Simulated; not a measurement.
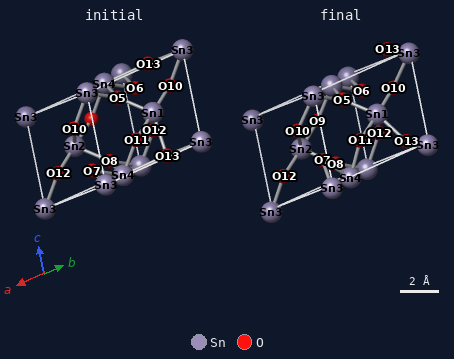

The structure of a defect cell of composition Sn$_{4}$O$_{9}$ before (left) and after (right) a relaxation, at one scale.

The picture is a ball-and-stick view of the cell of the calculation, seen from a free direction.

Case: O interstitial, charge +0, atoms relaxed.

Level of theory: DFT PBE, scalar-relativistic, plane waves, PAW.

The input:
```yaml
crystal:
  lattice:
    - [0.0, 4.8271903414, -3.2381522502]
    - [0.0, -4.8271903414, -3.2381522502]
    - [-4.8271903414, 0.0, 3.2381522502]
  atoms:
    - { symbol: Sn, position: [0.25, 0.75, 0.5] }
    - { symbol: Sn, position: [0.75, 0.25, 0.5] }
    - { symbol: Sn, position: [0.0, 0.0, 0.0] }
    - { symbol: Sn, position: [0.5, 0.5, 0.0] }
    - { symbol: O, position: [0.5565765232, 0.75, 0.8065765232] }
    - { symbol: O, position: [0.0565765232, 0.25, 0.8065765232] }
    - { symbol: O, position: [0.9434234768, 0.75, 0.1934234768] }
    - { symbol: O, position: [0.4434234768, 0.25, 0.1934234768] }
    - { symbol: O, position: [0.5, 0.1934234768, 0.6934234768] }
    - { symbol: O, position: [0.0, 0.6934234768, 0.6934234768] }
    - { symbol: O, position: [0.5, 0.8065765232, 0.3065765232] }
    - { symbol: O, position: [0.0, 0.3065765232, 0.3065765232] }
    - { symbol: O, position: [0.1233277228, 0.6257486707, 0.0060776647] }
basis:
  ecutwfc: 420
  xc_grid: 2
kpoints:
  mp_grid: { grid: [3, 3, 3], shift: [0.0, 0.0, 0.0] }
hamiltonian:
  xc: pbe
scf:
  occupations: { method: gaussian, width: 0.02 }
output:
  forces: true
  stress: false
  eigenvalues: true
  write_density: true
  write_potential: true
  elf: true
  volumetric_format: npy
relax:
  adjacent_minimum: "off"
  f_tol: 0.02
  max_steps: 60
```

Launched with:
```bash
dft run input.yaml --threads 4 --pin off --max-ram 10240MiB --backend cpu --events-out ev --progress --plain --runs-dir out
```

**Summarise the run.**

Over 14 accepted moves (16 points after the start) the energy falls by 4.084 eV per cell of the calculation. The largest force component goes from 2.9 to 0.0054 eV/Å. The line search rejected the trial step at point 10 of the run, counted from 0. 1 step only repeated the SCF at the same geometry. The atom that moves furthest is O13 (1.02 Å along [−1 1 1]). By element the largest moves are O 1.02 Å, Sn 0.20 Å. The cell stays as it was. Some distances before and after: Sn4–O13 2.564 → 3.561 Å, Sn2–O13 2.567 → 3.166 Å, Sn3–O7 2.089 → 2.639 Å, Sn3–O13 2.542 → 2.041 Å. Bond angles that change, for instance: Sn1–O13–Sn3 96.8° → 135.1°, O6–Sn3–O13 132.9° → 161.0°, O12–Sn3–O13 131.3° → 105.1°.

Limits of the set-up: the periodic images lie only 5.8 Å apart, so the values are limited by the cell's size.

Timing: the PBE relaxation behind this (13 atoms in its input) took 3.4 min of wall time on 4 threads of Intel Xeon at 2.5 GHz (Skylake/Cascade Lake), with a peak memory of 0.61 GiB. The host was shared with other jobs. The program was a development build.
